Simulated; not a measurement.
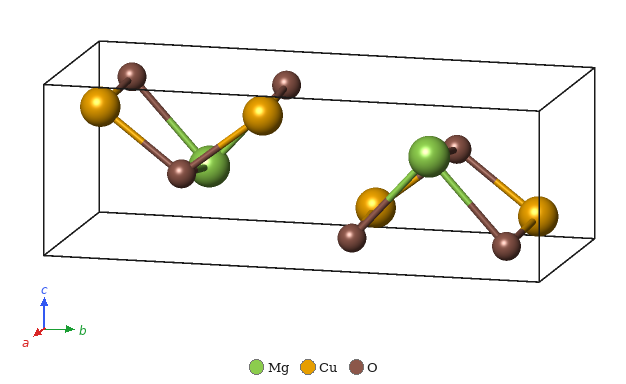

View slightly off an axis, drawn as a ball-and-stick model. The lines enclose the simulation cell; boundary atoms appear with their images.

```xyz
12
Lattice="4.0343 0.0000 0.0000 0.0000 9.4301 0.0000 0.0000 0.0000 3.2173" Properties=species:S:1:pos:R:3 pbc="T T T"
Mg    1.0086    2.3575    1.1872
Mg    3.0257    7.0726    2.0301
Cu    3.0257    0.8110    2.6382
Cu    3.0257    3.9041    2.6382
Cu    1.0086    8.6191    0.5791
Cu    1.0086    5.5260    0.5791
O     3.0257    2.3575    1.4575
O     1.0086    7.0726    1.7599
O     1.0086    0.8864    2.7959
O     1.0086    3.8286    2.7959
O     3.0257    8.5437    0.4215
O     3.0257    5.6015    0.4215
```

The numbers come from DFT, PAW plane waves, PBE+U, using plane waves to 420 eV, a 5×2×6 grid in reciprocal space, cold smearing of 0.2 eV, U_eff = 5.29 eV on Cu d, collinear spins.

**Which sites are magnetic, and in what arrangement?**

In the lowest state found: ferromagnetic (within this cell). Site moments: 4 Cu +0.6 μB. The net spin moment of the whole cell is 3.9 μB, including what lies between the atoms and on sites without an arrow.

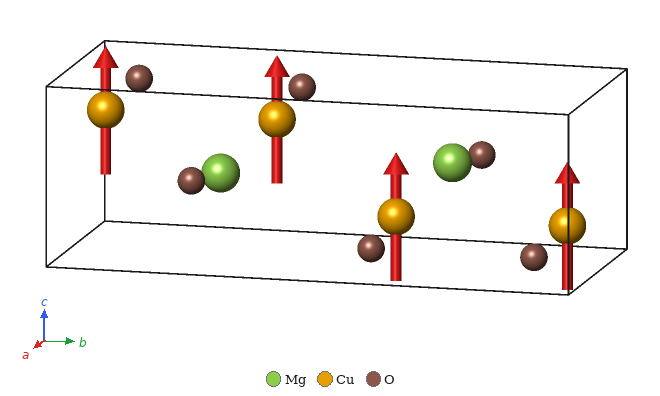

Arrows are the site magnetic moments above 0.25 μB (those induced on non-metal atoms are left out); longer means larger, and red and blue are up and down (without spin-orbit coupling the axis itself is arbitrary).

Where the cell comes from: a structure as deposited in the Crystallography Open Database, scaled to 102.6 % of the listed volume. No relaxation was applied. It went into a calculation with the program.

Time and hardware: the run behind this (12 atoms in its input) took 2.9 min on 2 threads of Arm Neoverse V1, with a peak memory of 1.3 GiB. The command was `dft run input.yaml --threads 2 --pin off --max-ram 5120MiB --backend cpu --events-out ev --progress --plain --runs-dir out`. The host was shared with other jobs. The program was a development build.
